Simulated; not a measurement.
Structure data:

```
CELL_PARAMETERS angstrom
3.82998 0.00000 0.00000
0.00000 3.82998 0.00000
0.00000 0.00000 3.82998
ATOMIC_POSITIONS crystal
Rh 0.00000 0.00000 0.00000
Rh 0.00000 0.50000 0.50000
Rh 0.50000 0.00000 0.50000
Rh 0.50000 0.50000 0.00000
```

Q: Interpret the file: composition, symmetry and coordination.

A: The element is rhodium. It belongs to space group Fm-3m (No. 225) and has a face-centred cubic lattice. The arrangement is known as face-centred cubic (Cu type). The cell holds four atoms. Around each Rh lie twelve Rh in a cuboctahedral arrangement at 2.71 Å. The bonds build a three-dimensional framework.

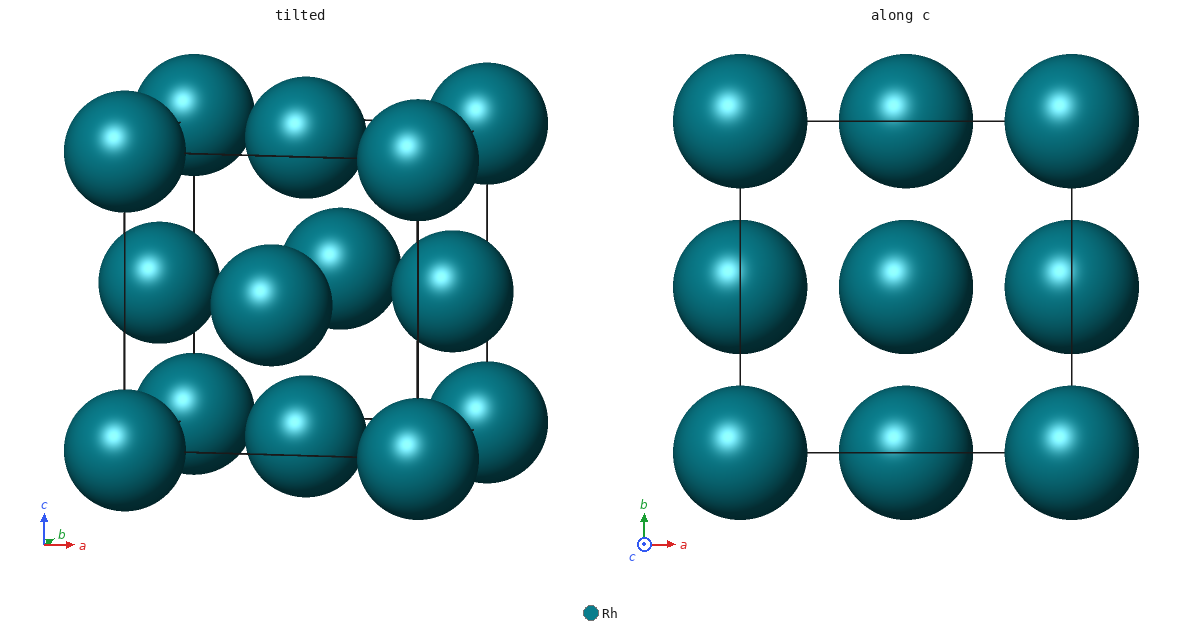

Spheres-only representation of a periodic structure, projected slightly off an axis and along the c axis. Lines trace the edges of the conventional unit cell.

Starting structure: a structure based on an entry of the Crystallography Open Database. Earlier steps of the study may have refined or changed the cell and positions. It was the input of a calculation with the program.

Timing: the PBE single point behind this (18 atoms in its input) took 49 s (wall time) on 4 threads of Intel Xeon at 2.7 GHz, with a peak memory of 2.6 GiB. Launch command: `dft run input.yaml --threads 4 --pin off --max-ram 11264MiB --backend cpu --events-out ev --progress --plain --runs-dir out`. The host was shared, and the program was a development build.
